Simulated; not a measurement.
System: SiGe16H12 (slab).

```yaml
crystal:
  lattice:
    - [8.06015, 0.00000, 0.00000]
    - [-4.03007, 6.98029, 0.00000]
    - [0.00000, 0.00000, 27.49168]
  atoms:
    - { symbol: Ge, position: [0.66667, 0.33333, 0.34665] }
    - { symbol: Ge, position: [0.66667, 0.83333, 0.34665] }
    - { symbol: Ge, position: [0.16667, 0.33333, 0.34665] }
    - { symbol: Ge, position: [0.16667, 0.83333, 0.34665] }
    - { symbol: Ge, position: [0.50000, 0.50000, 0.37657] }
    - { symbol: Ge, position: [0.50000, 0.00000, 0.37657] }
    - { symbol: Ge, position: [0.00000, 0.50000, 0.37657] }
    - { symbol: Ge, position: [0.00000, 0.00000, 0.37657] }
    - { symbol: Ge, position: [0.99948, 0.49975, 0.46593] }
    - { symbol: Ge, position: [0.00072, 0.00000, 0.46526] }
    - { symbol: Ge, position: [0.49967, 0.50003, 0.46572] }
    - { symbol: Ge, position: [0.49959, 0.99953, 0.46571] }
    - { symbol: Ge, position: [0.83317, 0.66761, 0.49413] }
    - { symbol: Ge, position: [0.83338, 0.16528, 0.49387] }
    - { symbol: Ge, position: [0.33294, 0.66643, 0.49450] }
    - { symbol: Ge, position: [0.33323, 0.16659, 0.49430] }
    - { symbol: H, position: [0.66657, 0.33326, 0.29011] }
    - { symbol: H, position: [0.66637, 0.83318, 0.29011] }
    - { symbol: H, position: [0.16666, 0.33409, 0.29011] }
    - { symbol: H, position: [0.16676, 0.83246, 0.29011] }
    - { symbol: H, position: [0.83414, 0.67294, 0.55063] }
    - { symbol: H, position: [0.83441, 0.16003, 0.55040] }
    - { symbol: H, position: [0.33368, 0.66692, 0.55106] }
    - { symbol: H, position: [0.33068, 0.16526, 0.55084] }
    - { symbol: H, position: [0.00021, 0.49770, 0.60145] }
    - { symbol: Si, position: [0.81931, 0.37886, 0.62929] }
    - { symbol: H, position: [0.65105, 0.32141, 0.59667] }
    - { symbol: H, position: [0.81578, 0.20357, 0.64827] }
    - { symbol: H, position: [0.80936, 0.49315, 0.67092] }
```

Relaxed with some atoms held in place (force components of up to 0.3 eV/Å remain on those).

The calculation used DFT PBE+D3(BJ), scalar-relativistic, plane waves, PAW.

Q: What will maps of the valence pseudo-density and electron localisation function show?

A: Si–H (1.49 Å): ρ is about 0.73 e/Å³ halfway; the ELF is about 1 at the midpoint; an ordinary covalent bond to hydrogen.
Ge–H (1.55 Å): ρ at the midpoint is about 0.96 e/Å³; the ELF climbs to about 1 towards the hydrogen.

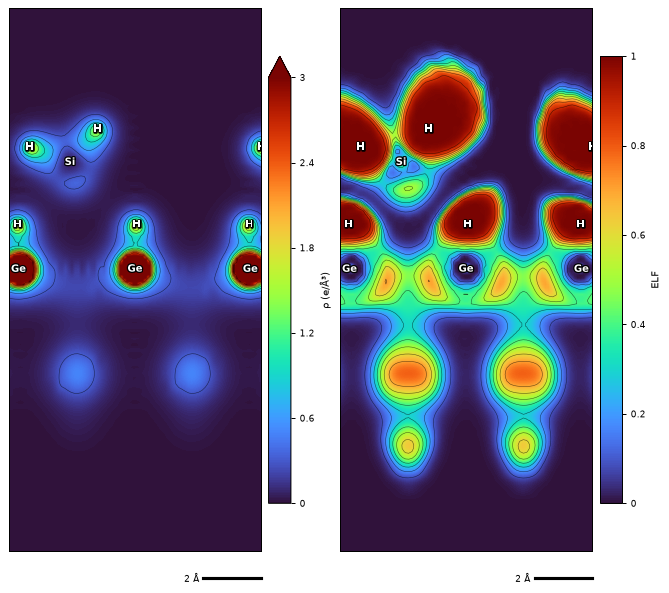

Computed valence pseudo-density and electron localisation function on the (100) plane of the calculation cell, a cut from vacuum to vacuum, in this order. 

Timing: the PBE+D3(BJ) relaxation behind this (29 atoms in its input) needed 10 min of wall time on 4 threads of Arm Neoverse V1, with a peak memory of 4.3 GiB. Launch command: `dft run input.yaml --threads 4 --pin off --max-ram 10240MiB --backend cpu --events-out ev --progress --plain --runs-dir out`. The host was shared, so the time is rough. The program was a development build.
